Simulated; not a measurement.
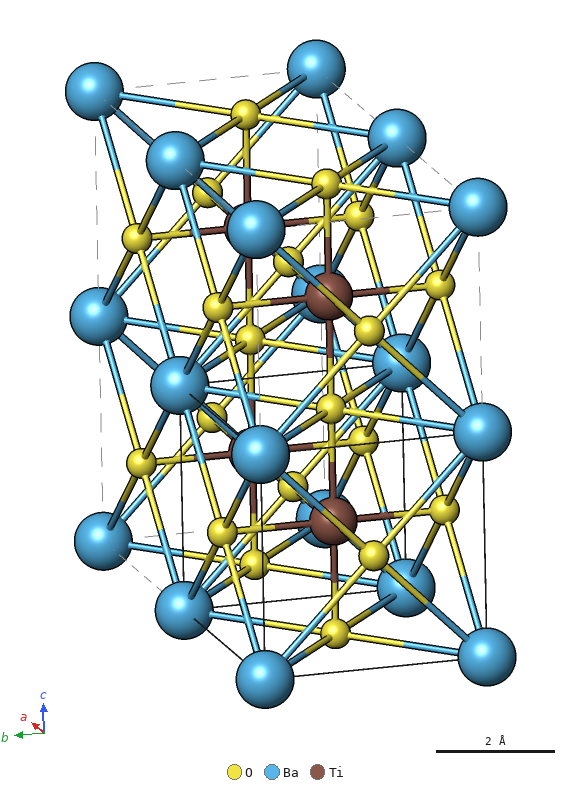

We look at a ball-and-stick model of the crystal from a general direction. A block of 2×1×2 cells is shown, with one unit cell in solid outline. Cell: a = 4.000 Å, b = 4.000 Å, c = 4.018 Å, α = 88.85°, β = 88.85°, γ = 88.85°.

- The solid is BaTiO$_{3}$.
- Strictly the space group is C2/m (No. 12, within 0.01 Å). It is a distorted form of a primitive cubic structure, space group Pm-3m (No. 221) within 0.25 Å: cubic perovskite.
- It has 5 atoms to the cell (1 Ba, 1 Ti, 3 O).
- The neighbours of O are four Ba and two Ti in a distorted octahedral arrangement (about 2.8 to 2.9 Å to Ba, 2.0 Å to Ti). The Ba atoms are each bonded to twelve O in a cuboctahedral arrangement at about 2.8 to 2.9 Å. About every Ti there are six O in an octahedral arrangement at about 2.0 Å.
- The bonds build a three-dimensional framework.

The initial geometry was a structure as deposited in the Crystallography Open Database. The cell was then strained or its atoms displaced on purpose. An electronic-structure calculation with the program was run on it.

At this level of theory the cell isn't at rest (stretched, at -4 GPa), so its distances can differ from those at equilibrium, the more so the softer the solid.

Timing: the run behind this (5 atoms in its input) took 76 s of wall time on 2 threads of Intel Xeon Platinum 8488C (Sapphire Rapids), with a peak memory of 1.2 GiB. The command was `dft run input.yaml --threads 2 --pin off --max-ram 8192MiB --backend cpu --events-out ev --progress --plain --runs-dir out`. The host was shared with other jobs. The program was a development build.
